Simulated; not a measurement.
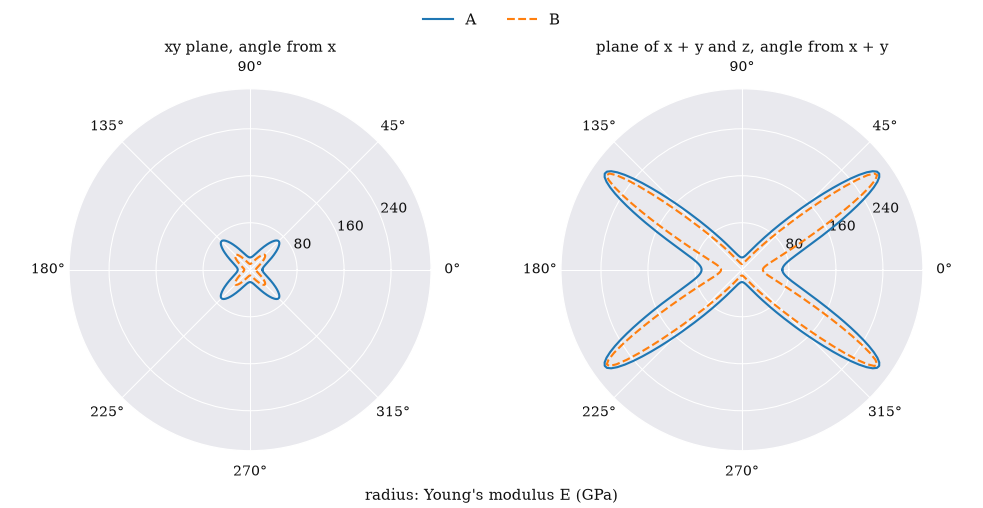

The figure compares two calculations of the directional Young's modulus. The first is for AlCu₃, space group Fm-3m (No. 225).

Cell as given: a = 4.079 Å, b = 4.079 Å, c = 4.079 Å, α = 60.00°, β = 60.00°, γ = 60.00°; 4 atoms.

How it was computed, with an electronic-structure code: elastic stress-strain coefficients at zero temperature from small strains of the given cell, Voigt order xx yy zz yz xz xy, Cartesian axes of the cell vectors; plane waves with PAW datasets, Γ-centred k mesh. Level: PBEsol, no spin polarisation.

| setting | value |
| --- | --- |
| wave cutoff | 420 eV |
| k mesh | 12×12×12 |
| occupations | Fermi–Dirac |
| smearing width | 0.15 eV |
| ions | relaxed |
| strain amplitude | 0.005 |

In the second, the level changes from PBEsol to r2SCAN, and the cell is that level's own (12.08 against 11.99 Å³/atom). The second calculation uses wave cutoff 500.0 eV.

### Which of A and B is the second calculation, and what did the change do?

A. The bulk modulus hardly changes (151.2 and 150.5 GPa), the shear modulus rises from 40.1 to 45.7 GPa (+14 %), the least Young's modulus over all directions rises from 9.8 to 21.0 GPa (+114 %) and the largest hardly changes (281.3 and 285.4 GPa).

For both, limits of the calculation: metal sensitive to the k mesh.

Wall-clock times with 4 atoms in the input: PBEsol elastic-constant run, 2.1 min; r2SCAN elastic-constant run, 3.6 min. They ran on one thread of Intel Xeon 6975P-C (Granite Rapids). Launch command: `dft run input.yaml --threads 1 --pin off --max-ram 3072MiB --backend cpu --events-out ev --progress --plain --runs-dir out`. This isn't a like-for-like benchmark. The hosts were shared, and the program was a development build.
